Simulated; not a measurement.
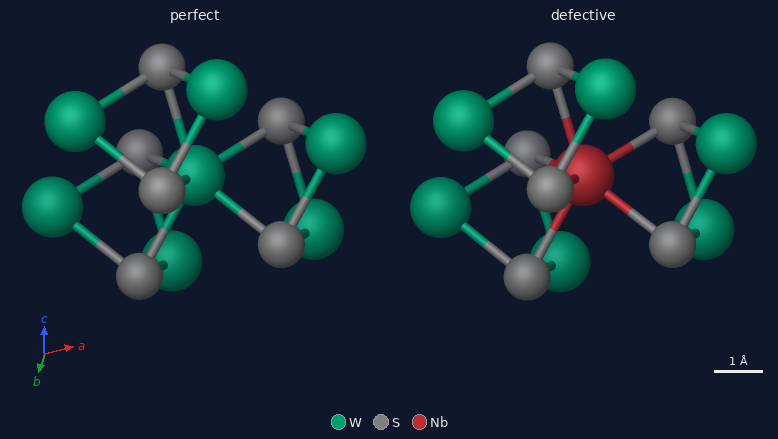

Left: perfect WS2. Right: the same region with one point defect, after relaxing the atoms in a supercell of 48 sites. The picture is a ball-and-stick view of the atoms within 3.3 Å of one point, seen from a free direction.

Method: DFT PBE, scalar-relativistic, plane waves, PAW. Set-up: plane-wave cutoff 420 eV; k-point mesh 2 × 2 × 2; occupations gaussian; smearing width 0.01 eV; mesh shifted by (0.5, 0.5, 0.5); no spin polarisation. The cell is small and the k-mesh coarse, so the numbers are rough. A uniform background neutralises the charged cell. The axes drawn are those of the host's conventional cell.

Which defect is it?

Answer. A tungsten atom is replaced by niobium.

The charge state of the cell is +1.

What does the relaxation do around it?

Answer. In the host the W atom has 6 S at 2.42 Å; the Nb atom ends with 6 S at 2.46 Å. Of the host's atoms, a sulfur atom moves furthest from its site, by 0.05 Å.

Wall-clock times with 48 atoms in the input, where recorded: PBE single point, 14 s on 4 threads of Intel Xeon Platinum 8559C (Emerald Rapids); PBE relaxation, 1.8 min on 4 threads of Arm Neoverse V2. The times give a sense of scale, and aren't a controlled comparison. The machines were shared, and the program was a development build.
